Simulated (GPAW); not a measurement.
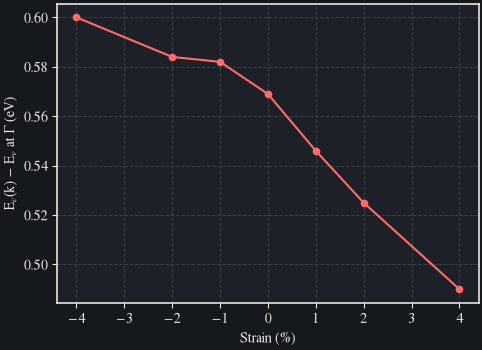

Lowest conduction level at Γ, counted from the valence-band top at Γ.

System: wurtzite CdSe, space group P6_3mc, 4 atoms in the cell; unstrained, a = 4.300 Å, c = 7.020 Å (hexagonal axes). The cell is strained along z by the value listed, with the other lengths fixed. The atoms keep their fractional positions. Computed with GPAW: PBEsol, PAW data sets generated in the run's folder for this functional, no spin polarisation, no spin-orbit coupling, 5×5×3 k mesh, 600 eV cutoff, Fermi-Dirac smearing of 0.05 eV.

Question: How does this level move from −4 % to +4 %?

Answer: Γ falls by 0.11 eV.

The values:
| strain | Γ (eV) | gap on the mesh (eV) |
| --- | --- | --- |
| −4 % | 0.60 | 0.60 |
| −2 % | 0.58 | 0.58 |
| −1 % | 0.58 | 0.58 |
| 0 % | 0.57 | 0.57 |
| +1 % | 0.55 | 0.55 |
| +2 % | 0.52 | 0.53 |
| +4 % | 0.49 | 0.49 |

The valence top at Γ is single at −4 % and twofold at +4 %, so the reference level changes its character along the series. Spin-orbit coupling is left out, which matters for Se. LDA, GGA and most meta-GGA functionals understate gaps.

Cost: 7 timed runs behind this (PBEsol band structure; inputs of 4 atoms) needed 2.4 to 2.7 min of wall time each (median 2.5 min), on one thread of Arm Neoverse V2. The hosts were shared with other jobs.
